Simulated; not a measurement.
A periodic structure is given below.

```xyz
2
Lattice="3.0180 0.0000 0.0000 0.0000 3.0180 0.0000 0.0000 0.0000 3.0180" Properties=species:S:1:pos:R:3 pbc="T T T"
Ti    1.5090    1.5090    1.5090
Al    0.0000    0.0000    0.0000
```

Q: Describe what this structure looks like.

A: Formula: TiAl. The atoms follow space group Pm-3m (No. 221); the Bravais lattice is primitive cubic. Its structure type: caesium chloride (CsCl, B2) type. The cell comprises 1 formula unit: 1 Ti, 1 Al. Each Ti atom is coordinated by eight Al in a cubic arrangement at 2.61 Å. The neighbours of Al are eight Ti in a cubic arrangement at 2.61 Å. Some metal-metal contacts may not be counted. The bonds build a three-dimensional framework.

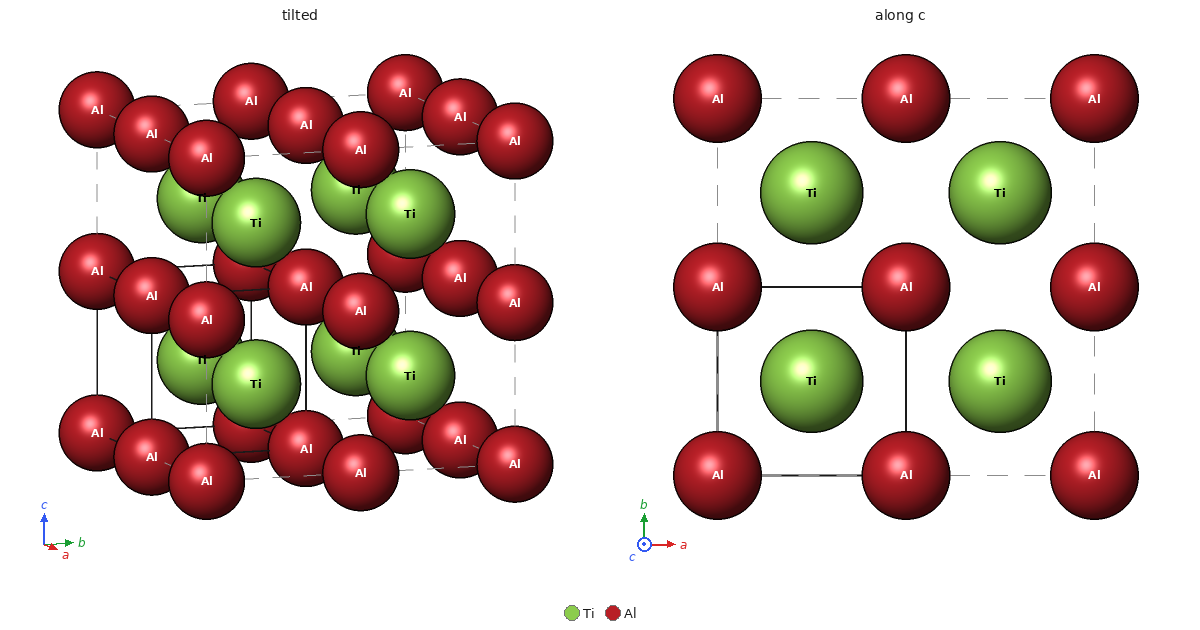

The image is a spheres-only drawing of a crystal, viewed slightly off an axis and along the c axis. One conventional unit cell is drawn solid; the view covers 2×2×2 cells. Colours: titanium green, aluminium red.

The model was built from a structure based on an entry of the Crystallography Open Database. Earlier steps of the study may have refined or changed the cell and positions. It went into a calculation with the program.

At this level of theory the cell isn't at rest (compressed, at 21 GPa), so its distances can differ from those at equilibrium, the more so the softer the solid.

Run time: a run of the PBEsol single point behind this (2 atoms in its input) took 0.47 s on 4 threads of Arm Neoverse V1, with a peak memory of 0.28 GiB. Launch command: `dft run input.yaml --threads 4 --pin off --max-ram 11264MiB --backend cpu --events-out ev --progress --plain --runs-dir out`. The host was shared, and the program was a development build.
